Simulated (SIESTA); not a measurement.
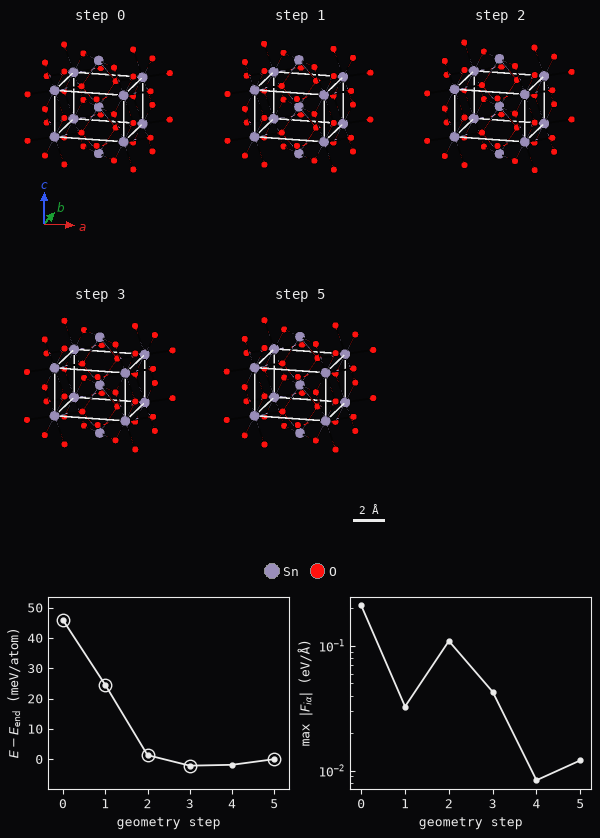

Frames of a relaxation of crystalline SnO₂ (set up in P4_2/mnm), marked on the history of the run. A ball-and-stick model of the cell of the calculation, seen slightly off an axis.

The run lets cell and atoms move.

Level of theory: Kohn-Sham DFT of a periodic cell, PBE, PseudoDojo 0.4 standard, converted to PSML in SIESTA 5.4.2.

The input:
```
SystemName                      Cassiterite
SystemLabel                     SnO2
NumberOfSpecies                 2
NumberOfAtoms                   6
%block ChemicalSpeciesLabel
  1  50 Sn
  2   8 O
%endblock ChemicalSpeciesLabel

LatticeConstant                 1.0 Ang
%block LatticeVectors
     4.7380000000     0.0000000000     0.0000000000
     0.0000000000     4.7380000000     0.0000000000
     0.0000000000     0.0000000000     3.1865000000
%endblock LatticeVectors
AtomicCoordinatesFormat         Fractional
%block AtomicCoordinatesAndAtomicSpecies
     0.5000000000     0.5000000000     0.5000000000  1  Sn
     0.0000000000     0.0000000000     0.0000000000  1  Sn
     0.8071000000     0.1929000000     0.5000000000  2  O
     0.6929000000     0.6929000000     0.0000000000  2  O
     0.1929000000     0.8071000000     0.5000000000  2  O
     0.3071000000     0.3071000000     0.0000000000  2  O
%endblock AtomicCoordinatesAndAtomicSpecies

%block kgrid.MonkhorstPack
    4   0   0  0.0
    0   4   0  0.0
    0   0   6  0.0
%endblock kgrid.MonkhorstPack
XC.Functional                   GGA
XC.Authors                      PBE
PAO.BasisSize                   TZDP
PAO.EnergyShift                 0.002 Ry
Mesh.Cutoff                     800 Ry
OccupationFunction              FD
ElectronicTemperature           0.05 eV
MaxSCFIterations                120
SCF.MustConverge                false
SCF.Mixer.Method                Pulay
SCF.Mixer.Weight                0.25
SCF.Mixer.History               8
SCF.DM.Tolerance                5.0e-05
SCF.H.Tolerance                 1.0e-03 eV
WriteForces                     true
Charge.Mulliken                 end
Charge.Hirshfeld                end
Charge.Voronoi                  end
SaveRho                         true
SaveElectrostaticPotential      true
MD.TypeOfRun                    Broyden
MD.Steps                        40
MD.MaxForceTol                  0.04 eV/Ang
MD.MaxDispl                     0.1 Ang
WriteCoorStep                   true
AtomCoorFormatOut               Fractional
MD.VariableCell                 true
MD.MaxStressTol                 0.1 GPa
%block PAO.PolarizationScheme
  Sn non-perturbative
  O non-perturbative
%endblock PAO.PolarizationScheme
```

Launched with:
```bash
siesta SnO2.fdf > SnO2.out 2>&1
```

> What happens along the run?

The run was cut off at its time limit before it had confirmed the relaxation, so the last structure need not be the relaxed one. Over 5 geometry steps the energy falls by 45.9 meV per atom. The largest force component goes from 0.21 to 0.012 eV/Å. Pressure: 16.96 GPa at the start and −2.73 GPa at the end. No atom moves by more than 0.005 Å relative to the cell. The drawn cell changes as follows: a = b 4.738 → 4.878 Å (+2.9 %), c 3.187 → 3.307 Å (+3.8 %); the volume changes by +10.0 %. Some distances before and after: O–Sn 2.052 → 2.121 Å. The space group stays P4_2/mnm (No. 136). The run took 34 min on 1 thread of Arm Neoverse V1 (shared host), peak memory 0.94 GiB. From step 0 to 1: volume +1.9 %, energy −21.4 meV per atom. From step 1 to 2: volume +3.9 %, energy −23.2 meV per atom. From step 2 to 3: volume +2.3 %, energy −3.5 meV per atom. From step 3 to 5: volume +1.6 %, energy +2.1 meV per atom.

```csv
step,"E − E(0), meV/atom","largest force component, eV/Å","pressure, GPa","volume, Å³/atom"
0,0.00,0.2106,16.96,11.922
1,-21.38,0.0327,12.14,12.146
2,-44.58,0.1095,3.77,12.619
3,-48.07,0.0429,-0.15,12.904
4,-47.78,0.0084,-1.10,12.982
5,-45.92,0.0121,-2.73,13.113
```
